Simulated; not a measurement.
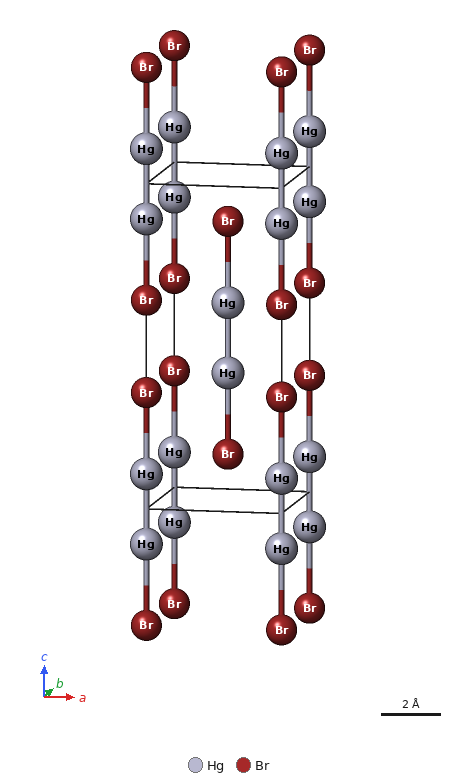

Figure 1. The structure as given in the input (ball-and-stick view of the cell 2 times as large as that of the calculation, set on its symmetry axes, seen slightly off an axis). An atom can appear more than once, as a periodic image. Near neighbours in the periodic cell (some may lie outside the picture): Hg has 1 Br at 2.82 Å and 1 Hg at 2.43 Å; Br has 1 Hg at 2.82 Å.

## Run report: HgBr, field-gradient calculation

HgBr (I4/mmm, 4 atoms in the cell), computed with DFT, PBEsol, PAW with the program's default frozen-core files, scalar-relativistic, no spin polarisation.

The structure derives from an entry of the Crystallography Open Database. Its volume is 1.04 times that of the source entry. It belongs to a series of runs on one base structure; here: volume scaled by 1.04, PAW files. Figures and captions count atoms from 1; the log counts them from 0 in places.

The input
```yaml
crystal:
  lattice:
    - [-2.3606614109, 2.3606614109, 5.6331662852]
    - [2.3606614109, -2.3606614109, 5.6331662852]
    - [2.3606614109, 2.3606614109, -5.6331662852]
  atoms:
    - { symbol: Hg, position: [0.108, 0.108, 0.0] }
    - { symbol: Hg, position: [0.892, 0.892, 0.0] }
    - { symbol: Br, position: [0.358, 0.358, 0.0] }
    - { symbol: Br, position: [0.642, 0.642, 0.0] }
kpoints:
  mp_grid: { grid: [7, 7, 7] }
scf:
  occupations: { method: fermi_dirac, width: 0.02 }
hamiltonian:
  xc: pbesol
  pseudopotentials: { kind: paw }
output:
  forces: true
  stress: true
  eigenvalues: true
  efg: { contact_densities: true }
  write_density: true
  write_potential: true
  elf: true
  volumetric_format: npy
```

Run on 1 thread of Arm Neoverse V1, 24 GiB of memory available, shared host.

Run as:
```bash
dft run input.yaml --threads 1 --pin off --max-ram 4096MiB --backend cpu --events-out ev --progress --plain --runs-dir out
```

What the program printed
```
Hg: output.efg is read without spin–orbit coupling, which moves field gradients at and beside such atoms by some per cent and up to a factor of two; PAW files take it under magnetization.noncollinear and magnetization.spin_orbit
Engine: dft, aarch64-unknown-linux-gnu
Pseudopotentials: kind: paw
Pseudopotential: Hg, paw, valence charge 20, recommended cutoff 420 eV (normal), Hg.paw
Pseudopotential: Br, paw, valence charge 7, recommended cutoff 420 eV (normal), Br.paw
Functional definition: PBEsol
  exchange = pbesol_x
  correlation = pbesol_c
Crystal: 4 atoms, lattice volume = 125.568 Å³
Basis set: ecut = 420 eV, 2435 PW (Γ), exchange–correlation on 90×90×90 points (8 copies of the dense FFT grid, shifted against one another)
Bands: 33, of which v1, the nominal top of the filled ones, is band 27 counted from 1 (26 counted from 0)
Symmetry: 16 space group operations
Space group: I4/mmm (ITA 139), of the structure as read, at distance tolerance 5.0e-5 Å
k-points: 40 of 343
Non-local potential: Hg, projectors of the file, l = 0: 3, l = 1: 2, l = 2: 2, l = 3: 1
Non-local potential: Br, projectors of the file, l = 0: 2, l = 1: 2, l = 2: 2
PAW form: soft (Blöchl's): semilocal exchange-correlation on the pseudo side does not see the compensation charge
PAW frozen core: Hg, regenerated for the run's functional, and the local potential with it (the file was generated under x = pbe(κ = 0.804, μ = 0.2195149727645171), c = pbe(β = 0.06672455060314922))
PAW frozen core: Br, regenerated for the run's functional, and the local potential with it (the file was generated under x = pbe(κ = 0.804, μ = 0.2195149727645171), c = pbe(β = 0.06672455060314922))
PAW one-centre angular grid: Hg, 590 points (default); XC on 64 Gauss nodes
PAW one-centre angular grid: Br, 110 points (default); XC on 64 Gauss nodes
Initial density: superposition of atomic densities (neutral atoms: chi_scale 0, normalization atom), corrected by the library's trained network
Initial wavefunctions: pseudopotential atomic-orbital guess
Functional: x = pbesol(κ = 0.804, μ = 0.12345679012345678), c = pbesol(β = 0.046)
SCF iter   1: F=—  HF=-32810.102369 eV  |F-HF|=—  |Δ(HF+E_count)|=         —  Δρ=2.58e-3  dr2=1.10e-2  ethr=1.77e-3  ⟨swp⟩=7.6  Hψ=6277  notcnv=0
preconditioner: auto → Resta (q_TF=auto, 2.370 Å⁻¹)  ε∞=4.9  [insulator: Δε(μ)=1.303 eV  Ē_g=10.332 eV  σ=0.020 eV  W_gap=1.00  n_scr=32 (ndim 8)  ℏωp=20.4 eV  f_vac=0.087  D(μ)=0.00/eV (n_scr^D=0)  ε∞_Penn≈4.9]
SCF iter   2: F=—  HF=-32810.099532 eV  |F-HF|=—  |Δ(HF+E_count)|=   2.84e-3  Δρ=1.30e-3  dr2=3.23e-3  ethr=2.04e-5  ⟨swp⟩=2.2  Hψ=2516  notcnv=0  defer=61
SCF iter   3: F=—  HF=-32810.099029 eV  |F-HF|=—  |Δ(HF+E_count)|=   5.03e-4  Δρ=3.55e-4  dr2=1.96e-4  ethr=5.97e-6  ⟨swp⟩=2.0  Hψ=2192  notcnv=0  defer=61
SCF iter   4: F=—  HF=-32810.099014 eV  |F-HF|=—  |Δ(HF+E_count)|=   1.51e-5  Δρ=1.30e-4  dr2=2.40e-5  ethr=3.64e-7  ⟨swp⟩=2.0  Hψ=2017  notcnv=0  defer=61
SCF iter   5: F=—  HF=-32810.099020 eV  |F-HF|=—  |Δ(HF+E_count)|=   5.79e-6  Δρ=3.69e-5  dr2=3.85e-6  ethr=4.45e-8  ⟨swp⟩=2.1  Hψ=1868  notcnv=0  defer=61
SCF iter   6: F=—  HF=-32810.099024 eV  |F-HF|=—  |Δ(HF+E_count)|=   4.17e-6  Δρ=1.01e-5  dr2=1.64e-7  ethr=7.13e-9  ⟨swp⟩=2.0  Hψ=2018  notcnv=0  defer=61
SCF iter   7: F=-32810.099024 eV  HF=-32810.099024 eV  |F-HF|=8.91e-9  |Δ(HF+E_count)|=   2.97e-7  Δρ=1.86e-6  dr2=5.99e-9  ethr=1.85e-10  ⟨swp⟩=13.8  Hψ=10087  notcnv=0
SCF 1 converged in 7 iterations: F = -32810.099024 eV  dr2 = 5.99e-9
  greatest PAW one-centre occupation: 1.000 electrons in one spin orbital (limit 2), on the Hg atom at site 1 (counted from 0), in its partial waves of l = 0
```

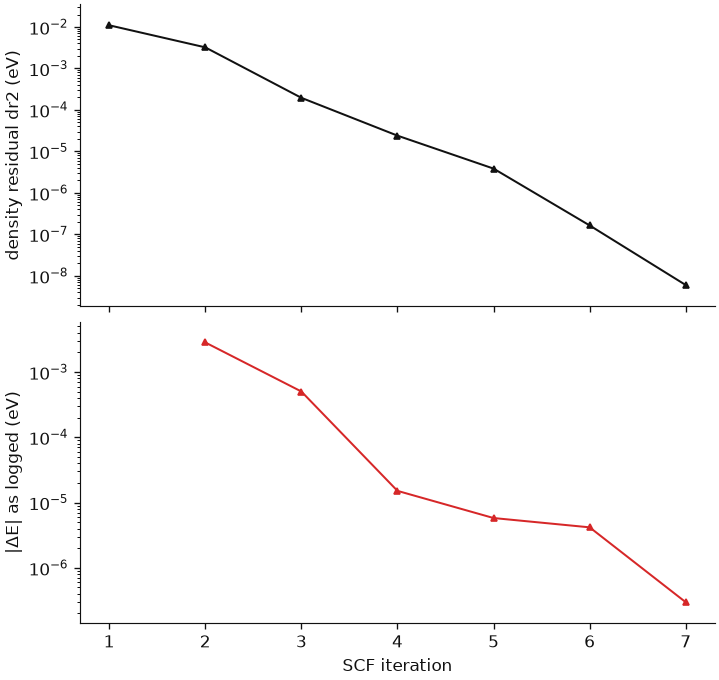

Figure 2. Convergence of the self-consistent field: density residual dr2 and size of the energy change against the SCF iteration. The residual falls at every step.

```
SCF converged after 7 iterations
Free energy (F): -32810.099024 eV
Harris-Foulkes:  -32810.099024 eV  (|F-HF|=8.91e-9)
Internal energy: -32810.099024 eV  (E = F + TS)
E sigma→0 (E₀):  -32810.099024 eV
Fermi energy:    5.976254 eV
--- Per-component energies (eV) ---
  E_band       = -1098.632027
  E_kinetic    = 1471.029447
  E_local      = -7773.514269  (includes V_loc(G=0)·N_el)
  E_nonlocal   = 295.304531
  E_hartree    = 3274.066925
  E_xc         = -956.991967
  E_vxc        = -725.889845  (∫ρ·V_xc dr)
  E_paw        = -24008.836888  (= ΣΔE_a)
  E_vpaw       = -913.700941  (= ΣTr[D̂ρ^β])
  E_aug_tail   = 0.001831  (compensation charges beyond the density's cutoff)
  E_ewald      = -5112.000477
  E_core_change = 0.841843  (= ΣΔE_core)
  E_smearing   = -0.000000  (= −TS)
  E_closure    = -0.000000  (closes the sum)
  Σ components = -32810.099024   (vs F -32810.099024, Δ=0.00e0)
--- Forces (eV/Å), atoms counted from 1 ---
  atom   1  Hg     0.00000000    -0.00000000     2.90772785
  atom   2  Hg     0.00000000     0.00000000    -2.90772785
  atom   3  Br     0.00000000     0.00000000    -1.11832834
  atom   4  Br     0.00000000     0.00000000     1.11832834
  max |Σ_I F_I| component: 8.88e-16 eV/Å
--- Stress (GPa, compression-positive) ---
       -1.847660      -0.000000      -0.000000
       -0.000000      -1.847660      -0.000000
       -0.000000      -0.000000      -0.002463
  P = ⅓ Tr σ = -1.2326 GPa (-12.326 kbar)
--- PAW observables at the nuclei: V_zz in 10²¹ V/m², potentials from the cell's mean, atoms counted from 1 ---
  atom   1  Hg V_zz =   -32.931297   η = 0.0000   by run symmetry: allowed
            electrostatic potential = -16786.784545 V   contact ρ = 14111721.845969 e/Å³
  atom   2  Hg V_zz =   -32.931297   η = 0.0000   by run symmetry: allowed
            electrostatic potential = -16786.784545 V   contact ρ = 14111721.845969 e/Å³
  atom   3  Br V_zz =   +24.932005   η = 0.0000   by run symmetry: allowed
            electrostatic potential = -4908.479671 V   contact ρ = 292721.158582 e/Å³
  atom   4  Br V_zz =   +24.932005   η = 0.0000   by run symmetry: allowed
            electrostatic potential = -4908.479671 V   contact ρ = 292721.158582 e/Å³
--- Band table (eV; the first three rows and the last of 40) ---
  k-point 0: bands = ["-108.2160", "-108.1992", "-56.8806", "-56.5992", "-56.5683", "-56.5683", "-56.5419", "-56.5419", "-8.5165", "-7.9205", "-2.0488", "-0.8435", "-0.8435", "-0.0423", "-0.0129", "0.2280", "0.2966", "0.5529", "0.5529", "0.9101", "2.1158", "2.3106", "3.3195", "3.9637", "3.9637", "4.0378", "4.0378", "7.8728", "11.1938", "11.1938", "11.2721", "12.6105", "13.0888"]
  k-point 1: bands = ["-108.2160", "-108.1992", "-56.8806", "-56.5992", "-56.5684", "-56.5684", "-56.5419", "-56.5419", "-8.4778", "-7.9290", "-2.0471", "-0.8685", "-0.8482", "-0.0574", "-0.0248", "0.2389", "0.2458", "0.5427", "0.5966", "0.8627", "1.7432", "2.4555", "2.9803", "3.8546", "3.9576", "4.5923", "4.6691", "8.0419", "9.6945", "10.6997", "11.6824", "12.5600", "12.9049"]
  k-point 2: bands = ["-108.2160", "-108.1992", "-56.8806", "-56.5992", "-56.5684", "-56.5684", "-56.5419", "-56.5419", "-8.3968", "-7.9550", "-2.0441", "-0.9125", "-0.8584", "-0.0808", "0.0219", "0.2306", "0.2756", "0.5126", "0.6662", "0.8056", "1.5254", "2.7634", "2.8784", "3.6085", "3.7469", "4.5147", "4.9682", "8.2436", "9.6398", "10.3138", "11.3010", "11.8443", "12.7304"]
  k-point 39: bands = ["-108.2160", "-108.1992", "-56.8806", "-56.5992", "-56.5684", "-56.5684", "-56.5418", "-56.5418", "-8.2839", "-8.1477", "-2.0511", "-0.9037", "-0.8923", "-0.0665", "-0.0139", "0.2448", "0.2669", "0.5972", "0.6968", "0.7025", "1.3308", "3.0022", "3.3860", "3.4828", "4.2271", "4.5490", "4.7005", "7.6310", "10.6614", "11.0051", "11.7035", "12.6291", "12.9865"]
```

File v_z.tsv
```
# z_ang	v_es[eV]	v_tot[eV]
# format = dft-planar-average/11
# xc	pbesol
# density_cutoff_ev	1680
# datasets	Hg=:simpson_from_first_knot:soft:shift=-1128775	Br=:simpson_from_first_knot:soft:shift=-391250
# lattice	-2.360661411	2.360661411	5.633166285
# lattice	2.360661411	-2.360661411	5.633166285
# lattice	2.360661411	2.360661411	-5.633166285
# sites	4
# site	80	0.000000000	0.000000000	1.216763918
# site	80	0.000000000	0.000000000	10.049568653
# site	35	0.000000000	0.000000000	4.033347060
# site	35	0.000000000	0.000000000	7.232985510
0.000000	-6.081921e0	-1.950270e1
0.145514	-5.959935e0	-1.931999e1
0.291028	-5.593230e0	-1.877406e1
0.436542	-4.980248e0	-1.787403e1
0.582056	-4.120279e0	-1.663837e1
0.727570	-3.017774e0	-1.509470e1
0.873084	-1.688960e0	-1.328208e1
1.018598	-1.705414e-1	-1.125876e1
1.164112	1.473640e0	-9.105302e0
1.309626	3.151876e0	-6.918787e0
1.455140	4.754910e0	-4.803952e0
1.600654	6.177179e0	-2.863508e0
1.746168	7.344962e0	-1.177137e0
1.891682	8.239100e0	2.261736e-1
2.037196	8.898482e0	1.377061e0
2.182710	9.394037e0	2.337735e0
2.328224	9.784347e0	3.156854e0
2.473738	1.009170e1	3.848283e0
2.619252	1.032753e1	4.409916e0
2.764766	1.050408e1	4.824515e0
2.910280	1.062955e1	5.070234e0
3.055794	1.071003e1	5.164470e0
3.201308	1.074934e1	5.177024e0
3.346822	1.074934e1	5.177024e0
3.492336	1.071003e1	5.164470e0
3.637850	1.062955e1	5.070234e0
3.783364	1.050408e1	4.824515e0
3.928878	1.032753e1	4.409916e0
4.074392	1.009170e1	3.848283e0
4.219906	9.784347e0	3.156854e0
4.365420	9.394037e0	2.337735e0
4.510934	8.898482e0	1.377061e0
4.656448	8.239100e0	2.261736e-1
4.801962	7.344962e0	-1.177137e0
4.947476	6.177179e0	-2.863508e0
5.092990	4.754910e0	-4.803952e0
5.238504	3.151876e0	-6.918787e0
5.384018	1.473640e0	-9.105302e0
5.529532	-1.705414e-1	-1.125876e1
5.675046	-1.688960e0	-1.328208e1
5.820560	-3.017774e0	-1.509470e1
5.966074	-4.120279e0	-1.663837e1
6.111588	-4.980248e0	-1.787403e1
6.257102	-5.593230e0	-1.877406e1
6.402616	-5.959935e0	-1.931999e1
```

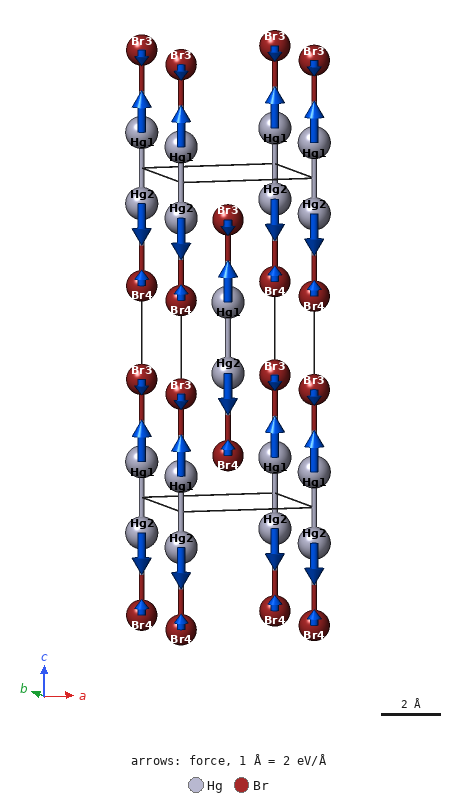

Figure 3. Forces on the atoms as blue arrows (ball-and-stick view of the cell 2 times as large as that of the calculation, set on its symmetry axes, seen slightly off an axis; atoms are numbered from 1 in the order of the input). The largest act on Hg1, Hg2 (2.91 eV/Å); Br3, Br4 (1.12 eV/Å). The geometry is not a stationary point of this energy.

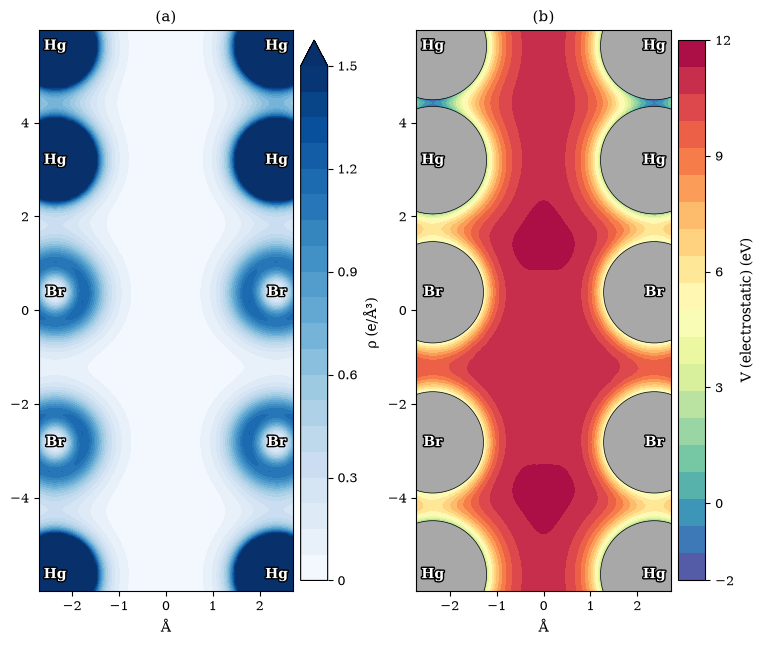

Figure 4. (a) valence charge density (pseudo); (b) electrostatic potential (local pseudopotential plus Hartree) felt by an electron on the (100) plane of the conventional cell. Grey discs, where drawn, cover atomic cores. Hg–Hg (2.43 Å): ρ at the midpoint is about 0.69 e/Å³. Hg–Br (2.82 Å): the density is about 0.31 e/Å³ at the midpoint. Away from the nuclei the density in this plane falls to 0.01 e/Å³ at its lowest. Outside the cores the potential energy rises away from the atoms and is highest about 2.7 Å from the nearest atoms; outside the discs it spans about 13 eV, and its zero is arbitrary. The fields are those of the smooth PAW valence density.

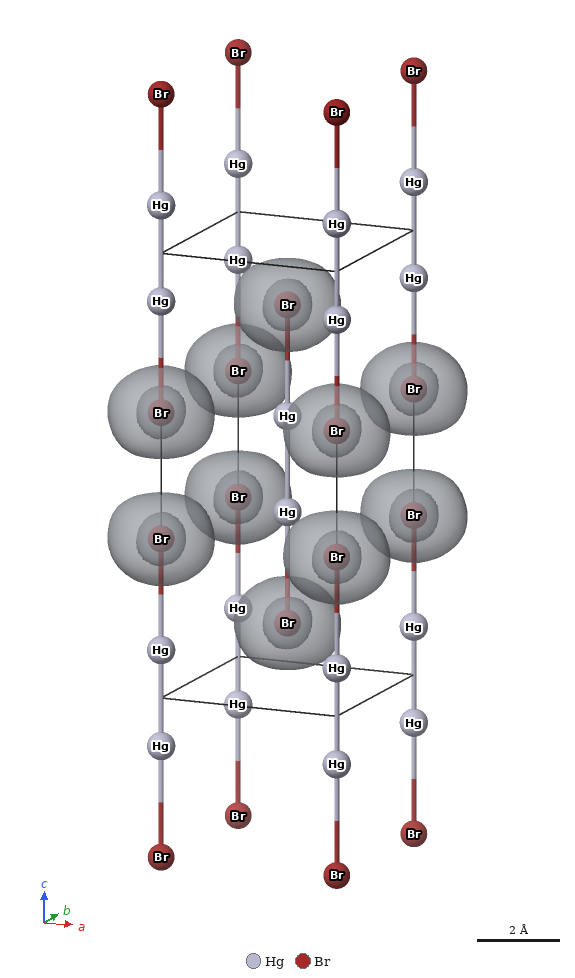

Figure 5. Isosurface of the electron localisation function at 0.7 (grey), seen slightly off an axis. Core shells and regions of very low density are left out. Sticks mark near contacts. The outline is the cell set on symmetry axes. Profiles from the grid: Hg–Hg (2.43 Å): the ELF is about 0.30 at the midpoint. Hg–Br (2.82 Å): the ELF peaks at about 0.85 in the valence shell of Br, 0.8 Å from its nucleus, and drops to about 0.20 between the two atoms.

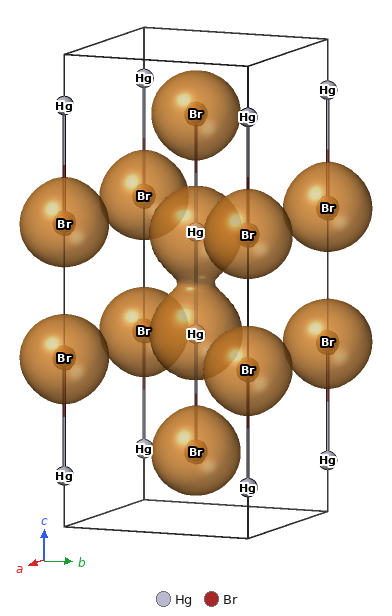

Figure 6. Isosurface of the valence pseudo-density at 0.5 e/Å³ (orange), seen slightly off an axis. Sticks mark near contacts. The outline is the cell set on symmetry axes. At this value the density breaks into separate islands; it holds about 80 % of the electrons treated as valence (semicore included). It is pinched off along the Hg–Br (2.82 Å) contacts. On the grid the lowest density along these lines, outside the cores, is 0.69 e/Å³ (Hg–Hg, 2.43 Å) and 0.31 e/Å³ (Hg–Br, 2.82 Å).

Summary

```tsv
quantity	value
outcome	converged
space group (tolerance 0.01 Å)	I4/mmm (139)
electrons treated	54
free energy	−32810.0990 eV
Fermi energy	5.976 eV
gap on the k-point mesh	1.32 eV
pressure	−1.23 GPa
field gradient V_zz (10²¹ V/m²)	Hg −32.93, Hg −32.93, Br 24.93, Br 24.93
largest force (length of the vector)	2.908 eV/Å
wall time	13 s
peak memory	0.52 GiB
```

The program warns: the field gradients leave out spin–orbit coupling. Spin–orbit coupling is left out, which matters for Hg.
